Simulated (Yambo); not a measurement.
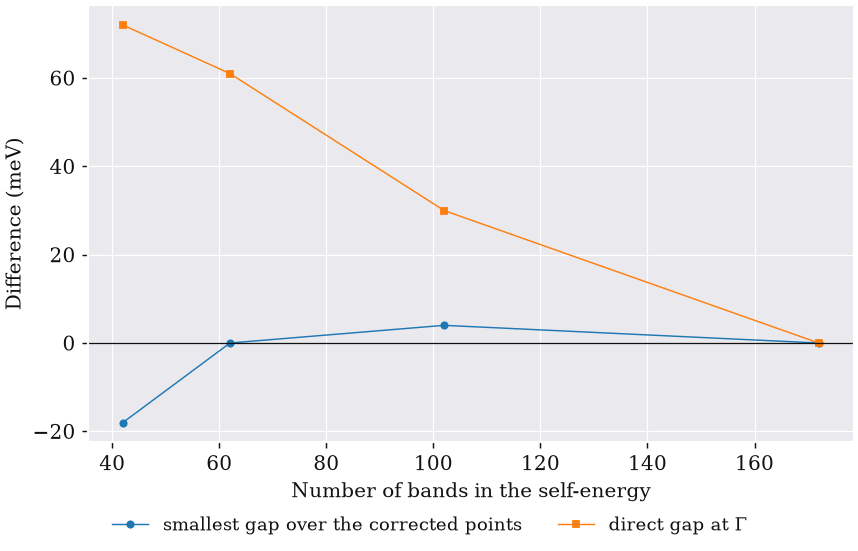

G0W0 gaps of CdI2-type ZrSe2, space group P-3m1 (No. 164), 3 atoms in the cell (a = 3.798 Å, c = 6.192 Å (hexagonal axes)) as the number of bands in the self-energy is raised, all else fixed. The plot shows differences from the last run. Method: PBE, PseudoDojo 0.4.1 SR PBE standard, no spin polarisation, no spin-orbit coupling, 3×3×4 k mesh, 1170 eV cutoff, fixed occupations (Yambo); in the last run, G0W0 with frequency dependence of W plasmon pole, bands in the response 172, bands in the self-energy 172, cutoff of the response matrix 15 Ry and cutoff of exchange and Vxc 86 Ry.

### Which number of bands in the self-energy is enough for 10 meV?

The smallest gap over the corrected points starts −18 meV from the last run and stays within 10 meV of it from 62 on. The direct gap at Γ starts +72 meV from the last run and still moves by 30 meV in the last step, from 102 to 172. This holds at the response cutoff of these runs; a larger one needs more bands.

```csv
number of bands in the self-energy,smallest gap over the corrected points (eV),direct gap at Γ (eV)
42,2.036,2.774
62,2.054,2.763
102,2.058,2.732
172,2.054,2.702
```

The k mesh is coarse (spacing up to 0.64 Å⁻¹), so the values aren't converged. The potentials hold a filled d shell without the s and p states of that shell, which can shift GW gaps by tenths of an eV, either way. Spin-orbit coupling is left out, which matters for Se. The settings that aren't varied aren't converged either.

Run times: 4 timed runs behind this (inputs of 3 atoms) needed 61 s to 21 min of wall time each, on one thread of Arm Neoverse V2. The hosts were shared with other jobs. The ground-state runs before Yambo's aren't counted.
